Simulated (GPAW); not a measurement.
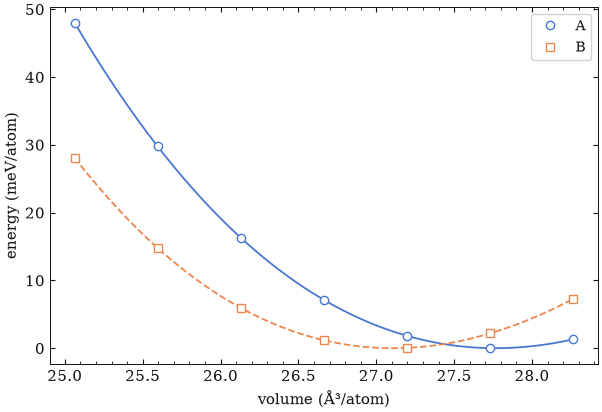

The figure compares two calculations of the energy against volume, each curve from its own zero. The first is for PbS, space group Cmcm (No. 63).

The cell holds 4 atoms.

Computed with GPAW 26.7.0: PAW DFT in plane waves, on a grid or in atomic orbitals, no spin polarisation; energies at scaled volumes of the given cell, shape and fractions fixed, counted from the fit's minimum, third-order Birch-Murnaghan fit. Level: PBE.

```
         setting                                 value
          k mesh                                 7×7×6
     occupations                           Fermi–Dirac
  smearing width                               0.05 eV
      potentials  GPAW PAW data sets (gpaw data 1.2.1)
     wave cutoff                                600 eV
program settings                              basis pw
```

In the second, the level changes from PBE to BEEF-vdW. The second calculation uses k mesh 4×4×4.

Question: Which of A and B is the second calculation, and what did the change do?

Answer: A. The equilibrium volume rises from 27.11 to 27.77 Å³/atom (+2.4 %) and the bulk modulus falls from 50.8 to 48.4 GPa (−4.7 %).

For PBE, limits of the calculation: spin-orbit coupling left out, heavy elements; the atomic fractions, and in a volume scan the shape, are frozen while scaling, which makes layered, chain and framework solids too stiff.

For BEEF-vdW, limits of the calculation: coarse k mesh; spin-orbit coupling left out, heavy elements; the atomic fractions, and in a volume scan the shape, are frozen while scaling, which makes layered, chain and framework solids too stiff.

V0 and the bulk modulus come from third-order Birch–Murnaghan fits.

Wall time of the runs with 4 atoms in the input: BEEF-vdW equation of state, 8.6 min on one thread of Arm Neoverse V1; PBE equation of state, 21 min on one thread of Arm Neoverse V2. This isn't a like-for-like benchmark. The hosts were shared with other jobs.
